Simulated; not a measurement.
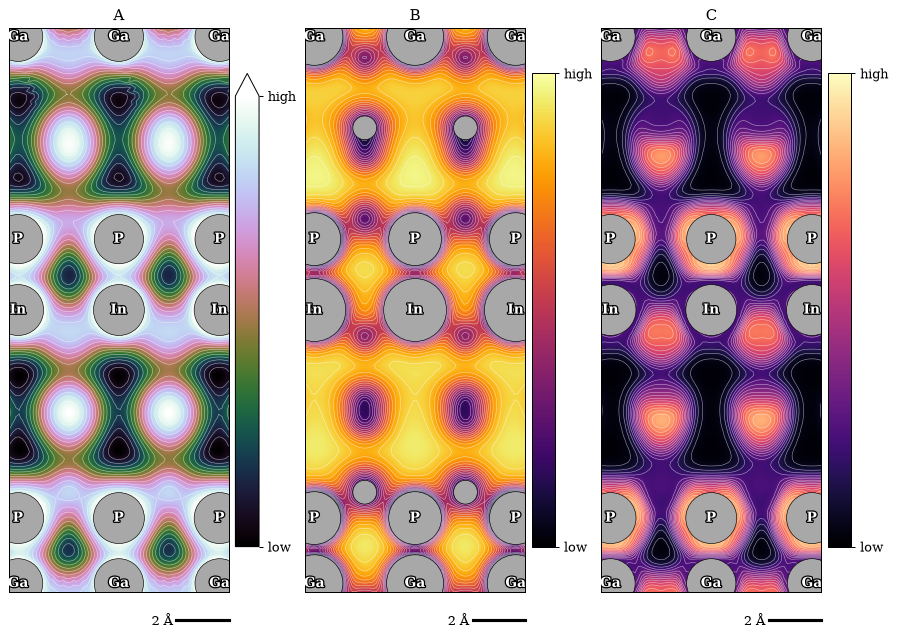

InGaP2: 3 fields on the (010) plane of the conventional cell, with unlabelled colour scales. Grey discs cover the atomic cores.

Space group R3m; a structure from a database of computed crystals, not necessarily the ambient phase; changed on purpose from its base cell (strain -0.050 along x and y, +0.050 along z, atoms carried along); not relaxed (largest force 0.9 eV/Å); computed pressure about 2 GPa in this cell.

Computed with an electronic-structure code, DFT PBEsol, scalar-relativistic, plane waves, PAW.

Q: Which field does each panel show? The fields are: electron localisation function, electrostatic potential energy of an electron and valence pseudo-density.

A: Panel A: valence pseudo-density. Panel B: electrostatic potential energy of an electron (low next to the atoms, rising into the space between them). Panel C: electron localisation function. From the grid: Ga–P (2.49 Å): ρ is about 0.43 e/Å³ halfway; the ELF peaks at about 0.90 in the valence shell of P, 0.8 Å from its nucleus, and is about 0.75 at the midpoint. In–P (2.71 Å): the density is about 0.35 e/Å³ at the midpoint; the ELF peaks at about 0.90 in the valence shell of P, 0.9 Å from its nucleus, and is about 0.55 at the midpoint.

Time and hardware: the PBEsol single point behind this (4 atoms in its input) took 41 s on one thread of Intel Xeon Platinum 8488C (Sapphire Rapids), with a peak memory of 0.62 GiB. Launch command: `dft run input.yaml --threads 1 --pin off --max-ram 2560MiB --backend cpu --events-out ev --progress --plain --runs-dir out`. The host was shared, so the time is rough. The program was a development build.
